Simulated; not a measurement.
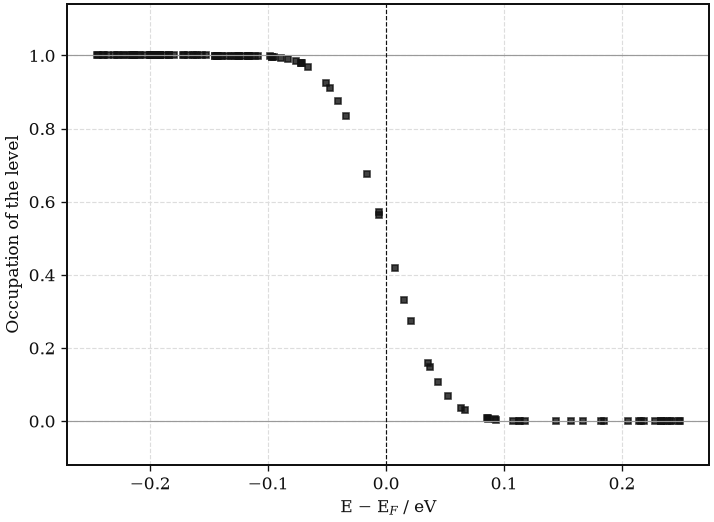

Occupations of the one-electron levels of the k mesh against their energy, from a run on CeAl₃Pd₂, space group Cmmm, 6 atoms in the cell, with the program.

> Which smearing scheme was used (Fermi-Dirac, Gaussian, Methfessel-Paxton or cold), and about what width?

Gaussian smearing with a width of 0.05 eV. The occupations stay between 0 and 1 and die off fast, as an error function; the slope at the Fermi level is 1/(√π × width).

Cost: the run behind this (6 atoms in its input) took 32 s on 4 threads of AMD EPYC 9R45 (Zen 5), with a peak memory of 1.3 GiB. The host was shared, and the program was a development build.
